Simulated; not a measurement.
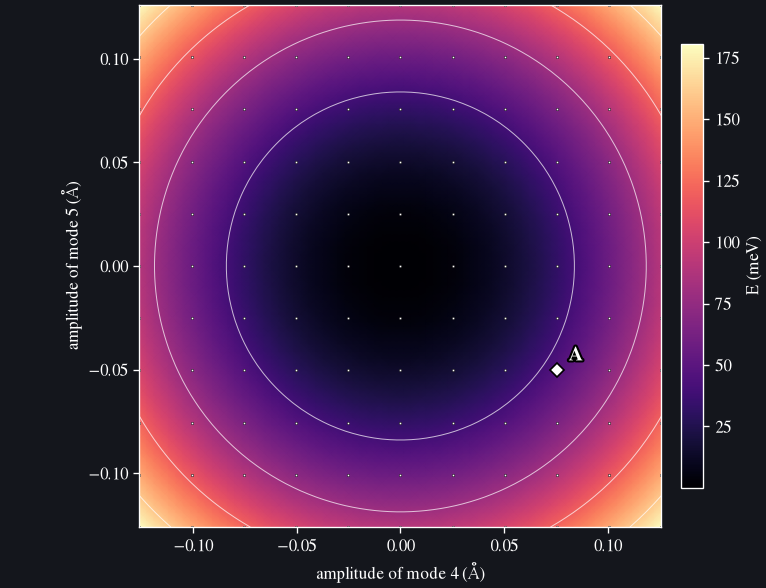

Al₂Cu (I4/mcm, No. 140; 6 atoms in the cell). The energy is mapped over two normal modes frozen in (zone-centre modes of the 6-atom cell of this scan). Coordinates scanned: (1) amplitude of mode 4 (149 cm⁻¹), largest displacement; (2) amplitude of mode 5 (149 cm⁻¹), largest displacement. Nothing is relaxed (the cell and all other modes fixed). The grid has 11 × 11 points; 21 points were computed and 100 follow by symmetry. Points are written as (first, second). All energies are given in meV per cell relative to the lowest grid point. All numbers below come from an electronic-structure code, DFT LDA, scalar-relativistic, plane waves, PAW. Settings: cutoff 520 eV, k-mesh 10×10×10, gaussian smearing 0.15 eV, no spin polarisation.

In the figure: a smooth colour map with a few white contour lines, dots at the grid points, the point A. Between grid points the surface is interpolated.

Is A at rest? If not, where is it pushed?

A, at (0.076 Å, −0.050 Å), is not a stationary point. The computed force is 860 meV for each Å towards smaller values of the first coordinate and 570 meV for each Å towards larger values of the second coordinate.

PAW datasets: the set soft_1.

Run time: the run behind this (6 atoms in its input) needed 3.7 min of wall time on 4 threads of Intel Xeon 6975P-C (Granite Rapids). Launch command: `dft run input.yaml --threads 4 --pin off --max-ram 8192MiB --backend cpu --events-out ev --progress --plain --runs-dir out`. The host was shared, so the time is rough. The program was a development build.
